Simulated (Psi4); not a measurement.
# A workflow on CHF3 (trifluoromethane)

Wanted: a geometry optimisation (singlet CHF3, PBE/def2-SVPD), then the energy (doublet [CHF3]+, UPBE/def2-SVPD), then a geometry optimisation (doublet [CHF3]+, UPBE/def2-SVPD), then the energy (doublet [CHF3]−, UPBE/def2-SVPD), then a geometry optimisation (doublet [CHF3]−, UPBE/def2-SVPD) of CHF3. 

The calculation is run with Psi4 1.11.

**Experimental background.**

NIST CCCBDB quotes, for the gas: dipole moment 1.65 D.

The results are compared with them further down.

**1. Starting point**

The species is CHF3 (5 atoms), meant as a singlet with charge 0. As SMILES, `FC(F)F`. The coordinates come from a PBE0-D4/def2-TZVP relaxation. The run starts from this shape.

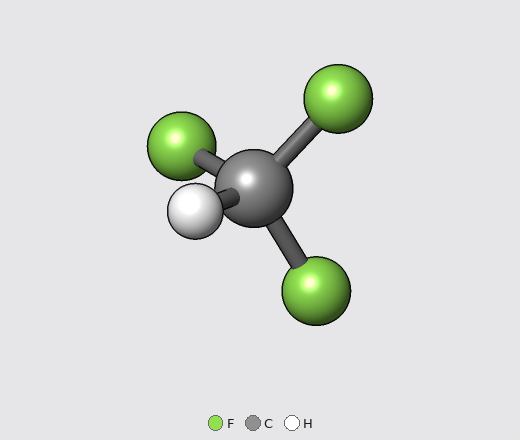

Viewed from a chosen angle; fluorine green, carbon grey, hydrogen white.

**2. A geometry optimisation at PBE/def2-SVPD (density fitting) (run 1)**

The input, chf3.inp:

```
memory 1600 mb

molecule geom {
  0 1
  F     -0.668650    -0.329700     1.079190
  C      0.019500     0.056360     0.006820
  F      1.047350    -0.773770    -0.157470
  F     -0.772570    -0.035090    -1.059420
  H      0.374370     1.082210     0.130870
  symmetry c1
}


result, w = optimize("pbe/def2-SVPD", return_wfn=True)
```

On the command line:

```sh
$ psi4 chf3.inp chf3.out -n 1
```

chf3.out:

```text
[...]
  Running in c1 symmetry.
[...]
  Nuclear repulsion =  133.952934315841190
[...]
  Multiplicity = 1
[...]
  Nalpha       = 17
  Nbeta        = 17
[...]
    Number of basis functions: 97
[...]
   @DF-RKS iter   1:  -337.61692310806581   -3.56491e-02   4.60845e-03 DIIS/ADIIS
[...]
   @DF-RKS iter   7:  -337.68379385699586   -7.27596e-12   4.81113e-09 DIIS
[...]
    Orbital Energies [Eh]
    ---------------------
    Doubly Occupied:
       1A    -24.319670     2A    -24.319639     3A    -24.319624
       4A    -10.152711     5A     -1.207046     6A     -1.122198
       7A     -1.122117     8A     -0.654346     9A     -0.552616
      10A     -0.545566    11A     -0.545503    12A     -0.421200
      13A     -0.421099    14A     -0.387653    15A     -0.387572
      16A     -0.365672    17A     -0.354990
[...]
  @DF-RKS Final Energy:  -337.68379385699586
   => Energetics <=
    Nuclear Repulsion Energy =            132.0132476063781155
    One-Electron Energy =                -730.7975207774360342
    Two-Electron Energy =                 297.8381115475532397
    DFT Exchange-Correlation Energy =     -36.7376322334911194
    Empirical Dispersion Energy =           0.0000000000000000
    VV10 Nonlocal Energy =                  0.0000000000000000
    Total Energy =                       -337.6837938569958624
[...]
 Multipole Moments:
 ------------------------------------------------------------------------------------
     Multipole            Electronic (a.u.)      Nuclear  (a.u.)        Total (a.u.)
 ------------------------------------------------------------------------------------
 L = 1.  Multiply by 2.5417464519 to convert [e a0] to [Debye]
 Dipole X            :         -0.3443670            0.5434685            0.1991016
 Dipole Y            :         -0.9968574            1.5729753            0.5761179
 Dipole Z            :         -0.1205046            0.1902877            0.0697832
 Magnitude           :                                                    0.6135332
[...]
  -Total Gradient:
     Atom            X                  Y                   Z
    ------   -----------------  -----------------  -----------------
       1        0.000193801787    -0.000031159916     0.000009642453
       2       -0.000030220438     0.000057089242     0.000030156930
       3       -0.000265160043    -0.000033972881    -0.000016083509
       4        0.000082310024     0.000070426026    -0.000047793745
       5       -0.000035707776    -0.000015918505     0.000003073994
[...]
    Final optimized geometry and variables:
    Molecular point group: c1
    Full point group: C1
    Geometry (in Angstrom), charge = 0, multiplicity = 1:
    F           -0.578454896700    -0.046412912196     1.130629602484
    C            0.118851246171     0.344295764774     0.041661678898
    F            1.162009051331    -0.497246643738    -0.124933683076
    F           -0.684014588232     0.252713506380    -1.040899254710
    H            0.478627589109     1.385122542211     0.167555879798
    Psi4 run time: 0:00:20.17
[...]
```

On the terminal:

```text
Optimizer: Optimization complete!
```

Wall time 22 s (1 thread of Intel Xeon Platinum 8375C at 2.90GHz (Ice Lake), shared host); peak memory 0.57 GiB.

Steps, from the record of the run:

| step | energy from the first frame kept (eV) | largest force (eV/Å) |
| --- | --- | --- |
| 0 | 0.0000 | 0.9818 |
| 1 | -0.0320 | 0.2531 |
| 2 | -0.0323 | 0.0545 |
| 3 | -0.0319 | 0.0138 |

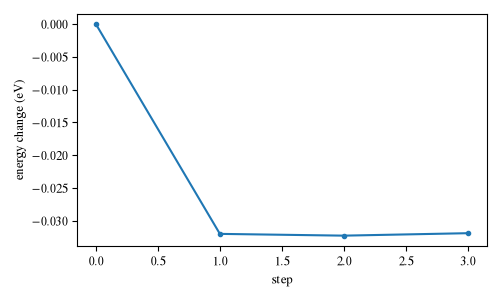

Energy along the run.

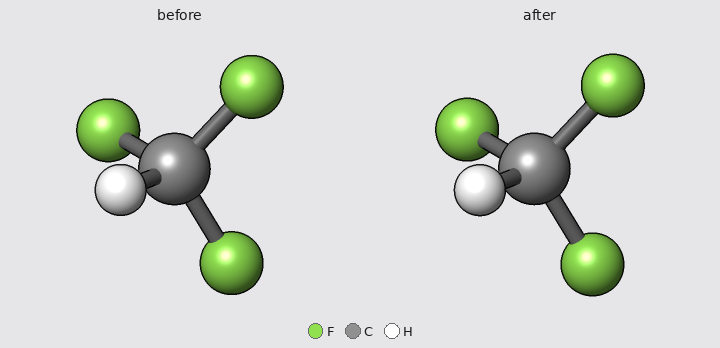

Before and after, at one scale.

After the run. Bond lengths: F1–C2 1.351 Å, C2–F3 1.351 Å, C2–F4 1.351 Å, C2–H5 1.108 Å. Angles: F1–C2–F3 108.5°, F1–C2–F4 108.6°, F3–C2–F4 108.5°, F1–C2–H5 110.3°, F3–C2–H5 110.4°, F4–C2–H5 110.3°.

**3. The doublet cation: the energy at UPBE/def2-SVPD (density fitting) (run 2)**

The input, input.dat:

```
memory 1600 mb

molecule molecule1 {
  1 2
  F
  C 1 1.35083
  F 2 1.350602 1 108.53702
  F 2 1.350896 3 108.53866 1 -117.90483
  H 2 1.108426 3 110.38949 1 121.04718
  symmetry c1
}

set basis def2-SVPD
set reference uks

energy_value, wavefunction = energy('pbe', return_wfn=True)
print_variables()
```

On the command line:

```sh
$ psi4 input.dat output.dat -n 1
```

output.dat:

```text
[...]
  Running in c1 symmetry.
[...]
  Nuclear repulsion =  132.013220027981873
[...]
  Multiplicity = 2
[...]
  Nalpha       = 17
  Nbeta        = 16
[...]
    Number of basis functions: 97
[...]
   @DF-UKS iter   1:  -337.15824897145808    3.48301e-01   2.40870e-03 DIIS/ADIIS
[...]
   @DF-UKS iter  11:  -337.17553383547857   -5.72373e-09   1.99544e-07 DIIS
[...]
   @S^2 Observed:                7.519653653E-01
[...]
    Orbital Energies [Eh]
    ---------------------
    Alpha Occupied:
       1A    -24.663691     2A    -24.663668     3A    -24.663539
       4A    -10.489824     5A     -1.536618     6A     -1.452274
       7A     -1.452133     8A     -0.988773     9A     -0.885458
      10A     -0.865241    11A     -0.865137    12A     -0.743821
      13A     -0.743720    14A     -0.710324    15A     -0.710209
      16A     -0.702818    17A     -0.681334
    Alpha Virtual:
      18A     -0.250273    19A     -0.250025    20A     -0.232633
      21A     -0.202319    22A     -0.131342    23A     -0.099231
      24A     -0.099206    25A     -0.076087    26A     -0.048985
[...]
  @DF-UKS Final Energy:  -337.17553383547857
   => Energetics <=
    Nuclear Repulsion Energy =            132.0132200279818733
    One-Electron Energy =                -719.7410426199887752
    Two-Electron Energy =                 286.8520452759678960
    DFT Exchange-Correlation Energy =     -36.2997565194395762
    Empirical Dispersion Energy =           0.0000000000000000
    VV10 Nonlocal Energy =                  0.0000000000000000
    Total Energy =                       -337.1755338354785749
[...]
 Multipole Moments:
 ------------------------------------------------------------------------------------
     Multipole            Electronic (a.u.)      Nuclear  (a.u.)        Total (a.u.)
 ------------------------------------------------------------------------------------
 L = 1.  Multiply by 2.5417464519 to convert [e a0] to [Debye]
 Dipole X            :          0.4937234           -1.3451148           -0.8513914
 Dipole Y            :         -0.2970967            0.8109498            0.5138530
 Dipole Z            :         -0.2138584            0.5821033            0.3682449
 Magnitude           :                                                    1.0604323
[...]
```

Wall time 8.7 s (1 thread of Intel Xeon Platinum 8375C at 2.90GHz (Ice Lake), shared host); peak memory 0.52 GiB.

**4. The doublet cation: a geometry optimisation at UPBE/def2-SVPD (density fitting) (run 3)**

The input, chf3.inp:

```
memory 1600 MB

molecule molecule1 {
  1 2
  F     -0.676616    -0.330170     1.096312
  C      0.020690     0.060539     0.007344
  F      1.063848    -0.781003    -0.159251
  F     -0.782176    -0.031043    -1.075217
  H      0.380466     1.101366     0.133238
  symmetry c1
}

set globals {
  basis        def2-SVPD
  reference    uks
  geom_maxiter 50
}

optimize("pbe")
```

On the command line:

```sh
$ psi4 chf3.inp chf3.out -n 1
```

chf3.out:

```text
[...]
  Running in c1 symmetry.
[...]
  Nuclear repulsion =  132.013242876047201
[...]
  Multiplicity = 2
[...]
  Nalpha       = 17
  Nbeta        = 16
[...]
    Number of basis functions: 97
[...]
   @DF-UKS iter   1:  -337.15824901362043    3.48302e-01   2.40870e-03 ADIIS/DIIS
[...]
   @DF-UKS iter   9:  -337.19957259723679   -1.14824e-11   4.79576e-09 DIIS
[...]
   @S^2 Observed:                7.522288068E-01
[...]
    Orbital Energies [Eh]
    ---------------------
    Alpha Occupied:
       1A    -24.662616     2A    -24.662573     3A    -24.662447
       4A    -10.502103     5A     -1.554823     6A     -1.473495
       7A     -1.473359     8A     -0.970174     9A     -0.884877
      10A     -0.878356    11A     -0.878274    12A     -0.743586
      13A     -0.743505    14A     -0.724380    15A     -0.724301
      16A     -0.686791    17A     -0.653367
    Alpha Virtual:
      18A     -0.311268    19A     -0.216569    20A     -0.176721
      21A     -0.176511    22A     -0.137217    23A     -0.089011
      24A     -0.088922    25A     -0.080990    26A     -0.052957
[...]
  @DF-UKS Final Energy:  -337.19957259723679
   => Energetics <=
    Nuclear Repulsion Energy =            133.8635688805977395
    One-Electron Energy =                -723.2543102263173296
    Two-Electron Energy =                 288.5337105515847043
    DFT Exchange-Correlation Energy =     -36.3425418031019518
    Empirical Dispersion Energy =           0.0000000000000000
    VV10 Nonlocal Energy =                  0.0000000000000000
    Total Energy =                       -337.1995725972367950
[...]
 Multipole Moments:
 ------------------------------------------------------------------------------------
     Multipole            Electronic (a.u.)      Nuclear  (a.u.)        Total (a.u.)
 ------------------------------------------------------------------------------------
 L = 1.  Multiply by 2.5417464519 to convert [e a0] to [Debye]
 Dipole X            :         -0.2065098            0.5118973            0.3053875
 Dipole Y            :         -0.5959719            1.4774807            0.8815088
 Dipole Z            :         -0.0720994            0.1774654            0.1053660
 Magnitude           :                                                    0.9388404
[...]
  -Total Gradient:
     Atom            X                  Y                   Z
    ------   -----------------  -----------------  -----------------
       1       -0.000081697190    -0.000064409195     0.000075094601
       2       -0.000101744018    -0.000129074484    -0.000143226375
       3        0.000203231617     0.000161183328     0.000095814994
       4       -0.000166144936    -0.000051732543     0.000017335380
       5        0.000094179858     0.000109329590    -0.000054657030
[...]
    Final optimized geometry and variables:
    Molecular point group: c1
    Full point group: C1
    Geometry (in Angstrom), charge = 1, multiplicity = 2:
    F           -0.569843894812    -0.010639386004     1.141392814005
    C            0.058990125616     0.170978657550     0.020595564001
    F            1.183066228473    -0.462798194607    -0.120864203151
    F           -0.676092663105     0.291546403771    -1.042411405733
    H            0.482776615773     1.392997766318     0.167282401256
    Psi4 run time: 0:01:49.93
[...]
```

On the terminal:

```text
Optimizer: Optimization complete!
```

Wall time 1.9 min (1 thread of Intel Xeon Platinum 8375C at 2.90GHz (Ice Lake), shared host); peak memory 0.57 GiB.

Steps, from the record of the run:

| step | energy from the first frame kept (eV) | largest force (eV/Å) |
| --- | --- | --- |
| 0 | 0.0000 | 6.8462 |
| 1 | -0.4125 | 3.8170 |
| 2 | -0.6211 | 1.2218 |
| 3 | -0.6466 | 0.4099 |
| 4 | -0.6520 | 0.2026 |
| 5 | -0.6534 | 0.1141 |
| 6 | -0.6543 | 0.0435 |
| 7 | -0.6541 | 0.0175 |
| 8 | -0.6543 | 0.0171 |
| 9 | -0.6541 | 0.0168 |
| 10 | -0.6541 | 0.0438 |
| 11 | -0.6542 | 0.0122 |
| 12 | -0.6542 | 0.0781 |
| 13 | -0.6541 | 0.0142 |

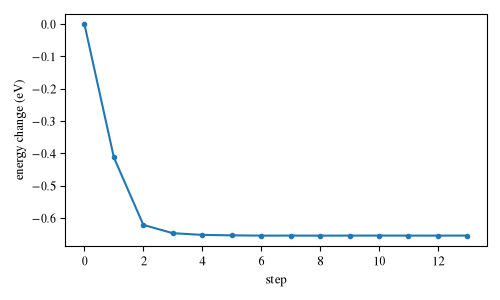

Energy along the run.

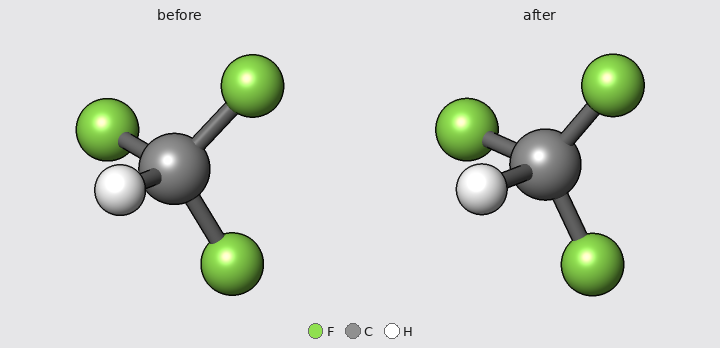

Before and after, at one scale.

After the run. Bond lengths: F1–C2 1.298 Å, C2–F3 1.298 Å, C2–F4 1.298 Å. Angles: F1–C2–F3 116.4°, F1–C2–F4 116.5°, F3–C2–F4 116.5°. A long bond or contact: C2–H5 1.302 Å.

**5. The doublet anion: a single-point energy at UPBE/def2-SVPD (density fitting) (run 4)**

The input, job.in:

```
memory 1600 mb

molecule {
  -1 2
  F
  C 1 1.35083
  F 2 1.350602 1 108.53702
  F 2 1.350896 3 108.53866 1 -117.90483
  H 2 1.108426 3 110.38949 1 121.04718
  units angstrom
  symmetry c1
}

set {
  basis     def2-SVPD
  reference uks
}

energy('pbe')
print_variables()
```

On the command line:

```sh
$ psi4 job.in job.out -n 1
```

job.out:

```text
[...]
  Running in c1 symmetry.
[...]
  Nuclear repulsion =  132.013220027981873
[...]
  Multiplicity = 2
[...]
  Nalpha       = 18
  Nbeta        = 17
[...]
    Number of basis functions: 97
[...]
   @DF-UKS iter   1:  -337.50186759678292    4.68237e-03   4.97070e-03 ADIIS/DIIS
[...]
   @DF-UKS iter  10:  -337.61773013583240   -1.09207e-08   1.14117e-07 DIIS
[...]
   @S^2 Observed:                7.501341884E-01
[...]
    Orbital Energies [Eh]
    ---------------------
    Alpha Occupied:
       1A    -24.138317     2A    -24.138287     3A    -24.138277
       4A     -9.952926     5A     -1.024250     6A     -0.940338
       7A     -0.940264     8A     -0.469437     9A     -0.364635
      10A     -0.364337    11A     -0.364275    12A     -0.241978
      13A     -0.241874    14A     -0.207744    15A     -0.207669
      16A     -0.186434    17A     -0.168382    18A      0.130203
    Alpha Virtual:
      19A      0.175413    20A      0.181621    21A      0.181659
      22A      0.249814    23A      0.249856    24A      0.259499
      25A      0.264823    26A      0.264861    27A      0.289021
[...]
  @DF-UKS Final Energy:  -337.61773013583240
   => Energetics <=
    Nuclear Repulsion Energy =            132.0132200279818733
    One-Electron Energy =                -736.9421170468292530
    Two-Electron Energy =                 304.1781644207261479
    DFT Exchange-Correlation Energy =     -36.8669975377112280
    Empirical Dispersion Energy =           0.0000000000000000
    VV10 Nonlocal Energy =                  0.0000000000000000
    Total Energy =                       -337.6177301358324030
[...]
 Multipole Moments:
 ------------------------------------------------------------------------------------
     Multipole            Electronic (a.u.)      Nuclear  (a.u.)        Total (a.u.)
 ------------------------------------------------------------------------------------
 L = 1.  Multiply by 2.5417464519 to convert [e a0] to [Debye]
 Dipole X            :          2.2591934           -1.3451148            0.9140785
 Dipole Y            :         -1.3626913            0.8109498           -0.5517415
 Dipole Z            :         -0.9774299            0.5821033           -0.3953265
 Magnitude           :                                                    1.1385260
[...]
```

Run time: 8.1 s. Hardware: 1 thread of Intel Xeon Platinum 8375C at 2.90GHz (Ice Lake), shared host; peak memory 0.52 GiB.

**6. The doublet anion: a geometry optimisation at UPBE/def2-SVPD (density fitting) (run 5)**

The input, job.dat:

```
memory 1600 mb

molecule molecule1 {
  -1 2
  F     -0.676616    -0.330170     1.096312
  C      0.020690     0.060539     0.007344
  F      1.063848    -0.781003    -0.159251
  F     -0.782176    -0.031043    -1.075217
  H      0.380466     1.101366     0.133238
  symmetry c1
}

set {
  basis def2-SVPD
  reference uks
  geom_maxiter 50
}

e, wfn = opt("pbe", return_wfn=True)
print_variables()
```

On the command line:

```sh
$ psi4 job.dat job.out -n 1
```

job.out, shortened:

```text
[...]
  Running in c1 symmetry.
[...]
  Nuclear repulsion =  132.013242876047201
[...]
  Multiplicity = 2
[...]
  Nalpha       = 18
  Nbeta        = 17
[...]
    Number of basis functions: 97
[...]
   @DF-UKS iter   1:  -337.50186747772557    4.68343e-03   4.97070e-03 ADIIS/DIIS
[...]
   @DF-UKS iter   8:  -337.61794913342084   -8.07177e-12   9.22602e-09 DIIS
[...]
   @S^2 Observed:                7.501378702E-01
[...]
  @DF-UKS Final Energy:  -337.61794913342084
   => Energetics <=
    Nuclear Repulsion Energy =            131.1806594368284493
    One-Electron Energy =                -735.3119646861898673
    Two-Electron Energy =                 303.3664514708892170
    DFT Exchange-Correlation Energy =     -36.8530953549486640
    Empirical Dispersion Energy =           0.0000000000000000
    VV10 Nonlocal Energy =                  0.0000000000000000
    Total Energy =                       -337.6179491334208365
[...]
 Multipole Moments:
 ------------------------------------------------------------------------------------
     Multipole            Electronic (a.u.)      Nuclear  (a.u.)        Total (a.u.)
 ------------------------------------------------------------------------------------
 L = 1.  Multiply by 2.5417464519 to convert [e a0] to [Debye]
 Dipole X            :         -0.9064632            0.5431017           -0.3633615
 Dipole Y            :         -2.6252866            1.5710160           -1.0542706
 Dipole Z            :         -0.3153740            0.1891853           -0.1261887
 Magnitude           :                                                    1.1222485
[...]
  -Total Gradient:
     Atom            X                  Y                   Z
    ------   -----------------  -----------------  -----------------
       1        0.000056966305    -0.000173669557     0.000051754615
       2        0.000065097328     0.000316046163    -0.000042139340
       3       -0.000172153954    -0.000101108444     0.000035945006
       4       -0.000091061343     0.000133615962    -0.000142194772
       5        0.000030106746    -0.000061057472    -0.000065457595
[...]
    Final optimized geometry and variables:
    Molecular point group: c1
    Full point group: C1
    Geometry (in Angstrom), charge = -1, multiplicity = 2:
    F           -0.582056145411    -0.046665962582     1.138678258997
    C            0.118793933639     0.344371713444     0.041374849866
[...]
```

On the terminal:

```text
Optimizer: Optimization complete!
```

Run time: 39 s. Hardware: 1 thread of Intel Xeon Platinum 8375C at 2.90GHz (Ice Lake), shared host; peak memory 0.57 GiB.

The path in brief:

| step | energy from the first frame kept (eV) | largest force (eV/Å) |
| --- | --- | --- |
| 0 | 0.0000 | 0.3975 |
| 1 | -0.0055 | 0.0726 |
| 2 | -0.0060 | 0.0174 |
| 3 | -0.0059 | 0.0113 |
| 4 | -0.0060 | 0.0167 |

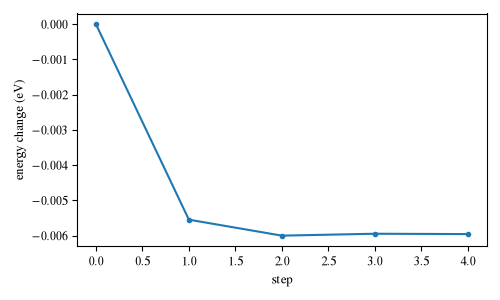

Energy along the run.

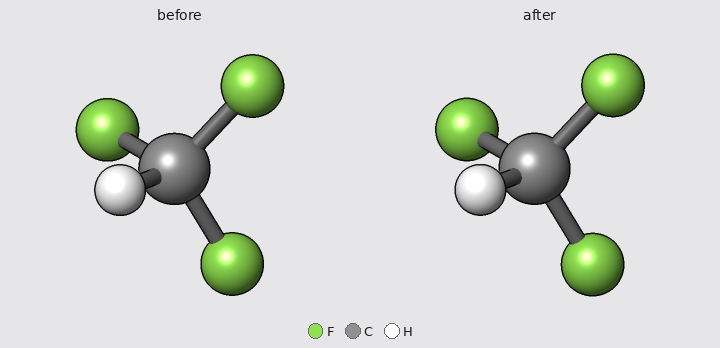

Before and after, at one scale.

After the run. Bond lengths: F1–C2 1.359 Å, C2–F3 1.359 Å, C2–F4 1.360 Å, C2–H5 1.106 Å. Angles: F1–C2–F3 108.6°, F1–C2–F4 108.8°, F3–C2–F4 108.7°, F1–C2–H5 110.3°, F3–C2–H5 110.2°, F4–C2–H5 110.2°.

**7. Results**

| quantity | value |
| --- | --- |
| run 1, PBE/def2-SVPD: total energy at the end | -337.68379 Eh |
| run 1, PBE/def2-SVPD: dipole moment | 1.56 D |
| run 1, PBE/def2-SVPD: HOMO energy | -9.66 eV |
| run 1, PBE/def2-SVPD: LUMO energy | 0.11 eV |
| run 1, PBE/def2-SVPD: HOMO–LUMO gap | 9.77 eV |
| doublet cation, run 2: total energy | -337.17553 Eh |
| doublet cation, run 2: HOMO energy (highest over α and β) | -18.34 eV |
| doublet cation, run 2: LUMO energy (lowest over α and β) | -18.04 eV |
| doublet cation, run 2: ⟨S²⟩ | 0.752 |
| doublet cation, run 3: total energy at the end | -337.19957 Eh |
| doublet cation, run 3: HOMO energy (highest over α and β) | -17.78 eV |
| doublet cation, run 3: LUMO energy (lowest over α and β) | -16.13 eV |
| doublet cation, run 3: ⟨S²⟩ | 0.752 |
| doublet anion, run 4: total energy | -337.61773 Eh |
| doublet anion, run 4: HOMO energy (highest over α and β) | 3.54 eV |
| doublet anion, run 4: LUMO energy (lowest over α and β) | 4.15 eV |
| doublet anion, run 4: ⟨S²⟩ | 0.750 |
| doublet anion, run 5: total energy at the end | -337.61795 Eh |
| doublet anion, run 5: HOMO energy (highest over α and β) | 3.53 eV |
| doublet anion, run 5: LUMO energy (lowest over α and β) | 4.14 eV |
| doublet anion, run 5: ⟨S²⟩ | 0.750 |
| adiabatic electron affinity (to the doublet anion, no zero-point term) | -1.792 eV |
| adiabatic ionisation energy (to the doublet cation, no zero-point term) | 13.176 eV |

What this shows: The adiabatic electron affinity (to the doublet anion, no zero-point term) is −1.79 eV (−41 kcal/mol). A negative value puts this state of the anion above the relaxed parent: the electron is not bound at this level, and such a value depends on the basis. The adiabatic ionisation energy (to the doublet cation, no zero-point term) is 13.18 eV (1271 kJ/mol). The optimisation (run 1, PBE/def2-SVPD) took 4 steps and changed the energy by -0.032 eV. At PBE/def2-SVPD: The measured dipole moment is 1.65 D (NIST CCCBDB); the computed value is 0.09 D (5 %) too low. The optimisation (doublet cation, run 3) took 14 steps and changed the energy by -0.654 eV.
